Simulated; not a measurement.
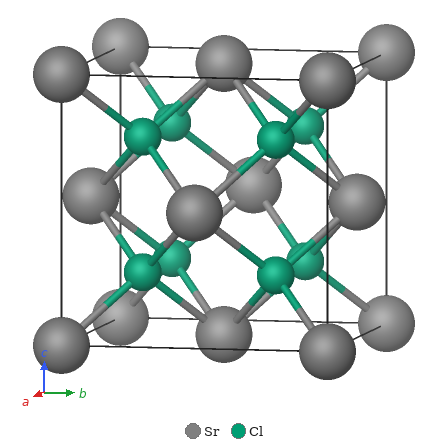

System: SrCl₂, space group Fm-3m (No. 225). The picture shows the conventional cell.

Structure:
```xyz
3
Lattice="0.0000 3.4855 3.4855 3.4855 0.0000 3.4855 3.4855 3.4855 0.0000" Properties=species:S:1:pos:R:3 pbc="T T T"
Sr    0.0000    0.0000    0.0000
Cl    1.7428    1.7428    1.7428
Cl    5.2283    5.2283    5.2283
```

Input of one of the runs behind the figure:
```
crystal:
  lattice:
    - [0.0, 3.4855, 3.4855]
    - [3.4855, 0.0, 3.4855]
    - [3.4855, 3.4855, 0.0]
  atoms:
    - { symbol: Sr, position: [0.0, 0.0, 0.0] }
    - { symbol: Cl, position: [0.25, 0.25, 0.25] }
    - { symbol: Cl, position: [0.75, 0.75, 0.75] }
kpoints:
  mp_grid: { grid: [8, 8, 8] }
  band_path:
    path:
      - [0.0, 0.0, 0.0]
      - [0.5, 0.0, 0.5]
      - [0.625, 0.25, 0.625]
      - [0.375, 0.375, 0.75]
      - [0.0, 0.0, 0.0]
      - [0.5, 0.5, 0.5]
      - [0.5, 0.25, 0.75]
      - [0.5, 0.0, 0.5]
    npoints: 8
scf:
  occupations: { method: fermi_dirac, width: 0.01 }
hamiltonian:
  xc: lda
  pseudopotentials: { kind: all_electron, datasets: crystal }
output:
  forces: true
  stress: true
  eigenvalues: true
  efg: { contact_densities: true }
```

Run as:
```bash
dft run input.yaml --threads 1 --pin off --max-ram 4096MiB --backend cpu --events-out ev --progress --plain --runs-dir out
```

How it was computed, with an electronic-structure code: periodic Kohn-Sham DFT of a crystal at fixed atoms, scaled to the stated factor times the given cell; pressure positive in compression. Level: LDA.

- method: all-electron PAW
- relativity: scalar
- k mesh: 8×8×8
- occupations: Fermi–Dirac
- smearing width: 0.01 eV
- nucleus: Gaussian

V(given) is 28.23 Å³/atom.

Predict the pressure against V/V(given). The V/V(given) takes the values 0.94, 0.96, 0.98, 0.99, 1.00, 1.01, 1.02, 1.04, 1.06.

The pressure falls from −0.534 GPa at V/V(given) 0.94 to −4.323 GPa at 1.06.

```
V/V(given)  pressure (GPa)
      0.94          -0.534
      0.96          -1.369
      0.98          -2.111
      0.99          -2.449
      1.00          -2.768
      1.01          -3.068
      1.02          -3.351
      1.04          -3.866
      1.06          -4.323
```

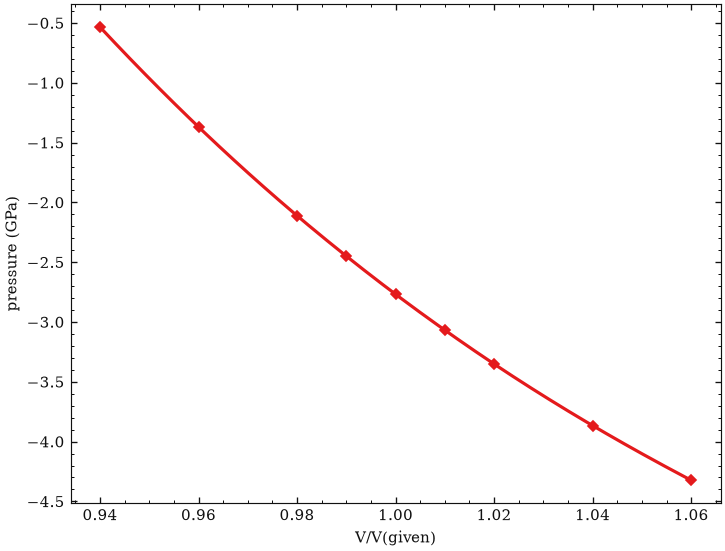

Caveats: the volumes run don't bracket the minimum of the energy, so any equilibrium value is extrapolated.

Timing: 9 timed runs behind this (inputs of 3 atoms) took 3.7 to 10 s of wall time each (median 4.5 s), on one thread of Arm Neoverse V1 or Arm Neoverse V2. The hosts were shared with other jobs. The program was a development build.
